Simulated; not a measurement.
Consider HfPbO₃.

```xyz
5
Lattice="4.1323 0.0000 0.0000 0.0000 4.1323 0.0000 0.0000 0.0000 4.1323" Properties=species:S:1:pos:R:3 pbc="T T T"
Hf    2.0662    2.0662    2.0662
Pb    0.0000    0.0000    0.0000
O     0.0000    2.0662    2.0662
O     2.0662    0.0000    2.0662
O     2.0662    2.0662    0.0000
```

Space group Pm-3m; a cell that goes back to a database of computed crystals (as listed there, or changed since), not necessarily the ambient phase.

Level of theory: DFT r2SCAN, scalar-relativistic, plane waves, PAW.

> Predict the valence pseudo-density and electron localisation function between the atoms.

Hf–O (2.07 Å): ρ at the midpoint is about 0.79 e/Å³; the ELF peaks at about 0.85 in the valence shell of O, 0.6 Å from its nucleus, and drops to about 0.15 between the two atoms; no shared electron pair shows on this line.
Pb–O (2.92 Å): the density is about 0.14 e/Å³ at the midpoint; the ELF is about 0.10 at the midpoint (no localised pair shows between them).

> Does the calculation give a band gap?

It is gapped, with a Kohn–Sham gap of 2.9 eV at the computed k-points (the band edges may lie off the mesh, which would make the gap smaller).

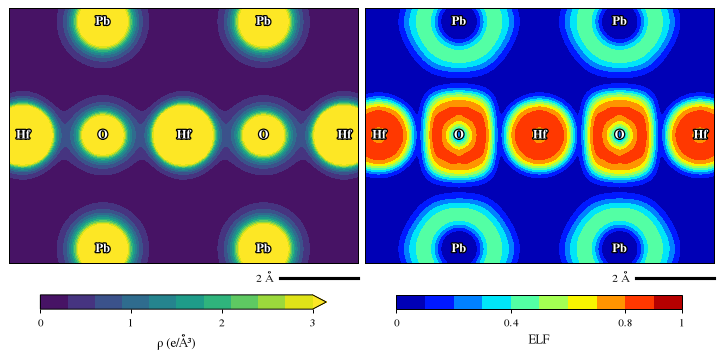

Computed valence pseudo-density and electron localisation function on the (101) plane of the conventional cell, in this order. 

Core electrons are frozen (PAW), and the valence fields are smoothed inside the atomic spheres.

Cost: a run of the r2SCAN cell relaxation behind this (5 atoms in its input) needed 19 s on 2 threads of Arm Neoverse V1. Command: `dft run input.yaml --threads 2 --pin off --max-ram 5120MiB --backend cpu --events-out ev --progress --plain --runs-dir out`. The host was shared, and the program was a development build.
